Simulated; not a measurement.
Al₁₆O₂₃F (cell with a defect)

Input file:

```
crystal:
  lattice:
    - [-4.7738611806, -2.7561900377, 4.338285143]
    - [4.7738611806, -2.7561900377, 4.338285143]
    - [0.0, 5.5123800754, 4.338285143]
  atoms:
    - { symbol: Al, position: [0.1479209718, 0.1479209718, 0.1479209718] }
    - { symbol: Al, position: [0.6479209718, 0.6479209718, 0.1479209718] }
    - { symbol: Al, position: [0.6479209718, 0.1479209718, 0.6479209718] }
    - { symbol: Al, position: [0.1479209718, 0.6479209718, 0.6479209718], spin: 0.2 }
    - { symbol: Al, position: [0.3520790282, 0.3520790282, 0.3520790282] }
    - { symbol: Al, position: [0.8520790282, 0.8520790282, 0.3520790282] }
    - { symbol: Al, position: [0.8520790282, 0.3520790282, 0.8520790282] }
    - { symbol: Al, position: [0.3520790282, 0.8520790282, 0.8520790282], spin: 0.2 }
    - { symbol: Al, position: [0.6479209718, 0.6479209718, 0.6479209718], spin: 0.2 }
    - { symbol: Al, position: [0.1479209718, 0.1479209718, 0.6479209718] }
    - { symbol: Al, position: [0.1479209718, 0.6479209718, 0.1479209718] }
    - { symbol: Al, position: [0.6479209718, 0.1479209718, 0.1479209718] }
    - { symbol: Al, position: [0.8520790282, 0.8520790282, 0.8520790282] }
    - { symbol: Al, position: [0.3520790282, 0.3520790282, 0.8520790282], spin: 0.2 }
    - { symbol: Al, position: [0.3520790282, 0.8520790282, 0.3520790282] }
    - { symbol: Al, position: [0.8520790282, 0.3520790282, 0.3520790282] }
    - { symbol: F, position: [0.4029299271, 0.5970700729, 0.75], spin: 0.2 }
    - { symbol: O, position: [0.9029299271, 0.0970700729, 0.75] }
    - { symbol: O, position: [0.9029299271, 0.5970700729, 0.25] }
    - { symbol: O, position: [0.4029299271, 0.0970700729, 0.25] }
    - { symbol: O, position: [0.4029299271, 0.25, 0.5970700729] }
    - { symbol: O, position: [0.9029299271, 0.75, 0.5970700729] }
    - { symbol: O, position: [0.9029299271, 0.25, 0.0970700729] }
    - { symbol: O, position: [0.4029299271, 0.75, 0.0970700729] }
    - { symbol: O, position: [0.5970700729, 0.75, 0.4029299271] }
    - { symbol: O, position: [0.0970700729, 0.25, 0.4029299271] }
    - { symbol: O, position: [0.0970700729, 0.75, 0.9029299271] }
    - { symbol: O, position: [0.5970700729, 0.25, 0.9029299271] }
    - { symbol: O, position: [0.75, 0.4029299271, 0.5970700729] }
    - { symbol: O, position: [0.25, 0.9029299271, 0.5970700729] }
    - { symbol: O, position: [0.25, 0.4029299271, 0.0970700729] }
    - { symbol: O, position: [0.75, 0.9029299271, 0.0970700729] }
    - { symbol: O, position: [0.25, 0.5970700729, 0.4029299271] }
    - { symbol: O, position: [0.75, 0.0970700729, 0.4029299271] }
    - { symbol: O, position: [0.75, 0.5970700729, 0.9029299271] }
    - { symbol: O, position: [0.25, 0.0970700729, 0.9029299271] }
    - { symbol: O, position: [0.5970700729, 0.4029299271, 0.25] }
    - { symbol: O, position: [0.0970700729, 0.9029299271, 0.25] }
    - { symbol: O, position: [0.0970700729, 0.4029299271, 0.75] }
    - { symbol: O, position: [0.5970700729, 0.9029299271, 0.75] }
  host:
    lattice:
      - [2.3869305903, 1.3780950188, 4.338285143]
      - [-2.3869305903, 1.3780950188, 4.338285143]
      - [0.0, -2.7561900377, 4.338285143]
    atoms:
      - { symbol: Al, position: [0.1479209718, 0.1479209718, 0.1479209718] }
      - { symbol: Al, position: [0.3520790282, 0.3520790282, 0.3520790282] }
      - { symbol: Al, position: [0.6479209718, 0.6479209718, 0.6479209718] }
      - { symbol: Al, position: [0.8520790282, 0.8520790282, 0.8520790282] }
      - { symbol: O, position: [0.9441401457, 0.5558598543, 0.25] }
      - { symbol: O, position: [0.4441401457, 0.75, 0.0558598543] }
      - { symbol: O, position: [0.5558598543, 0.25, 0.9441401457] }
      - { symbol: O, position: [0.25, 0.9441401457, 0.5558598543] }
      - { symbol: O, position: [0.75, 0.0558598543, 0.4441401457] }
      - { symbol: O, position: [0.0558598543, 0.4441401457, 0.75] }
basis:
  ecutwfc: 420
  xc_grid: 2
kpoints:
  mp_grid: { grid: [2, 2, 2], shift: [0.5, 0.5, 0.5] }
hamiltonian:
  xc: pbesol
scf:
  occupations: { method: gaussian, width: 0.01 }
output:
  forces: true
  stress: false
  eigenvalues: true
  populations: true
  charged_corrections:
    defect_position: [0.40292993, 0.59707007, 0.75]
    epsilon: [[9.717, 0.0, 0.0], [0.0, 9.717, 0.0], [0.0, 0.0, 11.8055]]
  write_density: true
  write_potential: true
  elf: true
  volumetric_format: npy
magnetization:
  spin_polarized: true
relax:
  adjacent_minimum: "off"
  f_tol: 0.025
  max_steps: 45
```

Launched as:

```sh
dft run input.yaml --threads 4 --pin off --max-ram 10240MiB --backend cpu --events-out ev --progress --plain --runs-dir out
```

The fields are those of the run's last geometry, not of the input's.

Spin-polarised.

All numbers below come from an electronic-structure code, DFT PBEsol, scalar-relativistic, plane waves, PAW.

Q: What can the converged valence pseudo-density and electron localisation function tell about the bonding?

A: Al–O (1.80 Å): ρ is about 0.72 e/Å³ halfway; the ELF peaks at about 0.85 in the valence shell of O, 0.7 Å from its nucleus, and is about 0.85 at the midpoint.
Al–F (1.91 Å): the density is about 0.46 e/Å³ at the midpoint; the ELF peaks at about 0.80 in the valence shell of F, 0.6 Å from its nucleus, and is about 0.65 at the midpoint.
Al–O (1.85 Å): the density is about 0.66 e/Å³ at the midpoint; the ELF peaks at about 0.85 in the valence shell of O, 0.7 Å from its nucleus, and is about 0.80 at the midpoint.

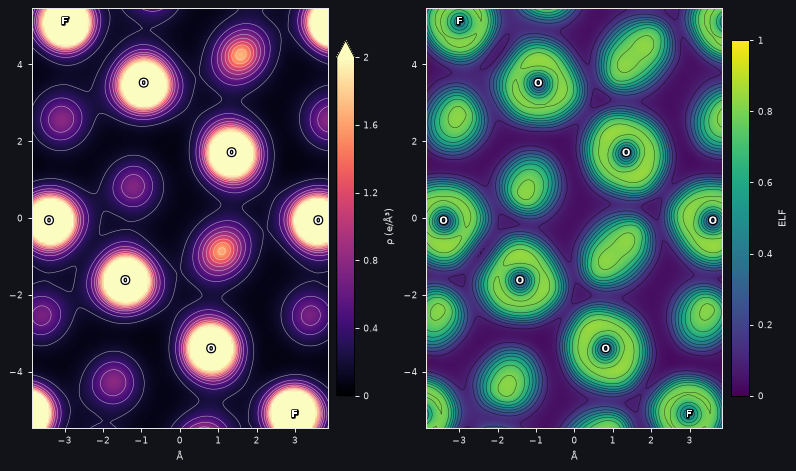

Computed valence pseudo-density and electron localisation function on the (101̄) plane of the calculation cell, in this order. Atoms just off the plane (Al, 0.8 Å away and O, 0.6 Å away) can leave unmarked features too.

Cost: the PBEsol relaxation behind this (40 atoms in its input) took 2.5 min on 4 threads of Arm Neoverse N1, with a peak memory of 1.2 GiB. The machine was shared, and the program was a development build.
